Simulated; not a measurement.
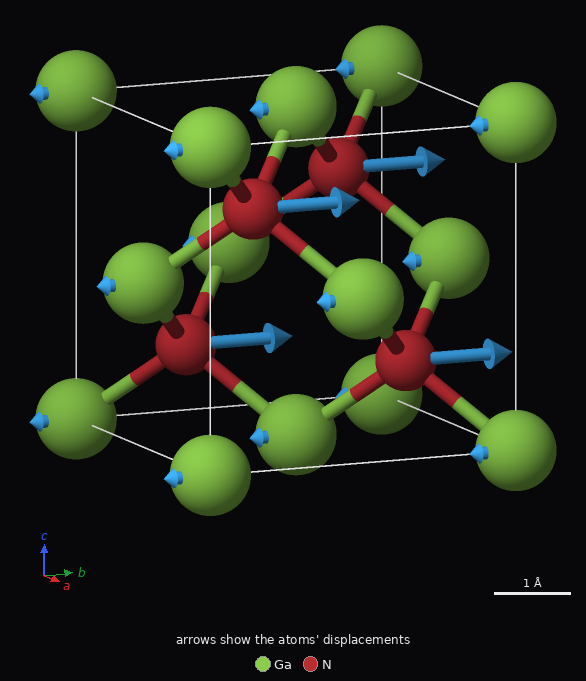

The lowest optical mode of a crystal of GaN relaxed at 20 GPa, space group F-43m (No. 216), at the zone centre. The blue arrows are the displacements of the atoms (eigenvector over the root of the mass), of arbitrary overall length and sign. A ball-and-stick model of the conventional cell (4 times the calculation's cell), seen slightly off an axis. Lengths and directions refer to the drawn axes.

Computed with DFT PBE, scalar-relativistic, plane waves, PAW. (plane-wave cutoff 420 eV; k-point mesh 10 × 10 × 10; occupations fixed; target pressure 20 GPa; no spin polarisation)

Frequencies are those without the non-analytic (LO–TO) term.

Question: Is the structure stable against all modes at this point?

Answer: Yes: this softest mode has a real frequency, and so have all others here. That speaks for this wave vector alone: the rest of the zone isn't judged here. This is the T₂ mode (triply degenerate; one member of the set is drawn) at 594 cm⁻¹, the only optical level, infrared- and Raman-active by symmetry. The N sublattice moves against the Ga sublattice, along b; the kinetic energy is shared as N 83 %, Ga 17 %. Its infrared intensity is 41 (D/Å)²/amu for the set. The value is the transverse one; the longitudinal partner lies at 773 cm⁻¹.

Time and hardware: the PBE phonon run behind this took 48 s of wall time on one thread of Arm Neoverse V2, with a peak memory of 0.51 GiB. Launch command: `dft run input.yaml --threads 1 --pin off --max-ram 3072MiB --backend cpu --events-out ev --progress --plain --runs-dir out`. The host was shared, so the time is rough. The program was a development build.
